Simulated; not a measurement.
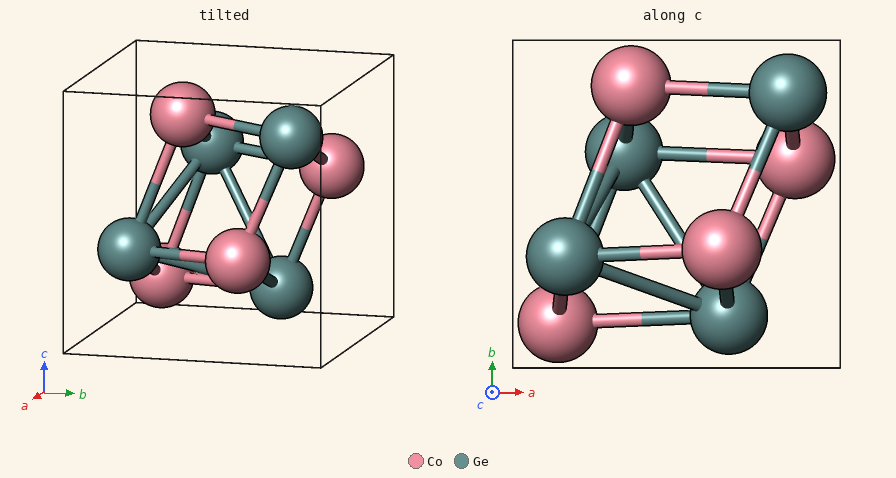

Shown here is a ball-and-stick view of the crystal, taken slightly off an axis and along the c axis. Thin lines show the conventional unit cell, with boundary atoms drawn in all their periodic places.

The cell is given by a = 4.43 Å, b = 4.43 Å, c = 4.43 Å, α = 90.00°, β = 90.00°, γ = 90.00°.

Bond cut-offs: Co–Ge up to 2.88 Å, Ge–Ge up to 2.78 Å (cut-off distances).

Q: What is the formula unit?

A: CoGe. The cell holds 4 Co, 4 Ge, counting shared atoms by their share.

Q: Which of the 230 space groups is it?

A: P2_13 (No. 198), with Co on 4a and Ge on 4a.

The cell started as a structure listed in the Materials Project. The cell was then strained or its atoms displaced on purpose. It was the input of a calculation with the program.

At this level of theory the run's own cell isn't at rest (compressed, at 23 GPa), so its distances can differ from those at equilibrium, the more so the softer the solid.

Time and hardware: the PBEsol single point behind this (8 atoms in its input) took 38 s on 2 threads of Arm Neoverse V1, with a peak memory of 0.64 GiB. The host was shared with other jobs. The program was a development build.
